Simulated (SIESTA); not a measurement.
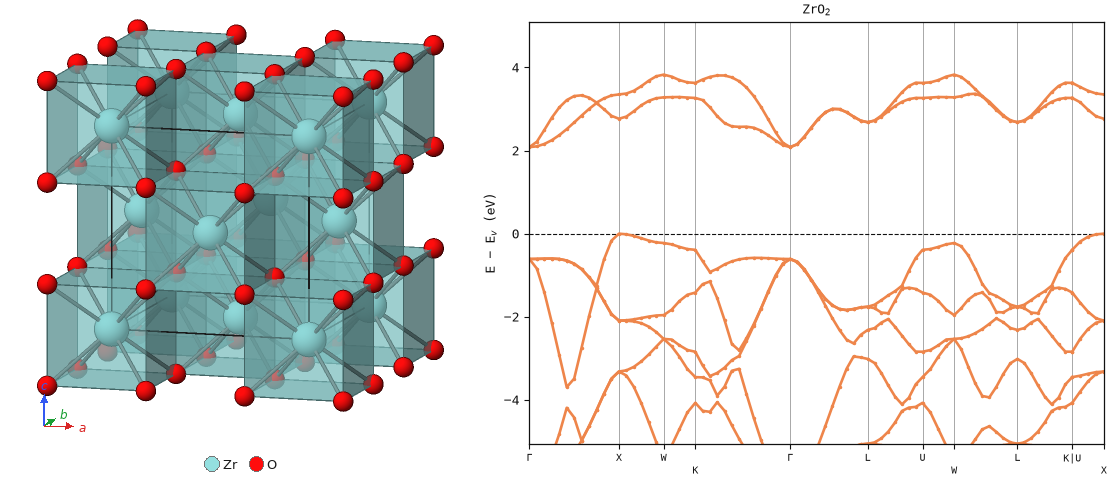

Band structure, beside the structure. Energies are counted from the top of the valence band.

The material is fluorite-type ZrO2, space group Fm-3m, 3 atoms in the primitive cell; cubic a = 5.090 Å.

Method: PBE, PseudoDojo 0.4 standard (PBE files), SZ (energy shift 0.003 Ry) basis, no spin polarisation, no spin-orbit coupling, 9×9×9 k mesh (SIESTA 5.4.2).

**Read off the fundamental gap and say whether it is direct.**

The material is gapped. The gap along this path is 2.08 eV and indirect, from the valence-band top at X to the conduction-band bottom at Γ; the smallest direct gap is 2.69 eV, at Γ.

**How many bands meet at the valence-band top?**

The top valence level at X is a single band, not degenerate (spin aside).

**How much do the top valence band and the lowest conduction band disperse along the path?**

The top valence band spans 1.8 eV and the lowest conduction band 1.3 eV.

**What are the direct gaps at U, W and X?**

The direct gaps are 3.66 eV at U, 3.51 eV at W and 2.77 eV at X.

The basis has no polarisation orbitals. The basis of atomic orbitals isn't converged, which shifts gaps and empty levels. LDA, GGA and most meta-GGA functionals understate gaps. The cell is at 7 GPa in this functional and basis. The usual form of ZrO2 is monoclinic (baddeleyite).

Run time: the PBE band structure behind this (3 atoms in its input) took 12 s of wall time on one thread of Intel Xeon 6975P-C (Granite Rapids). The command was `siesta ZrO2.fdf > ZrO2.out 2>&1`. The host was shared, so the time is rough.
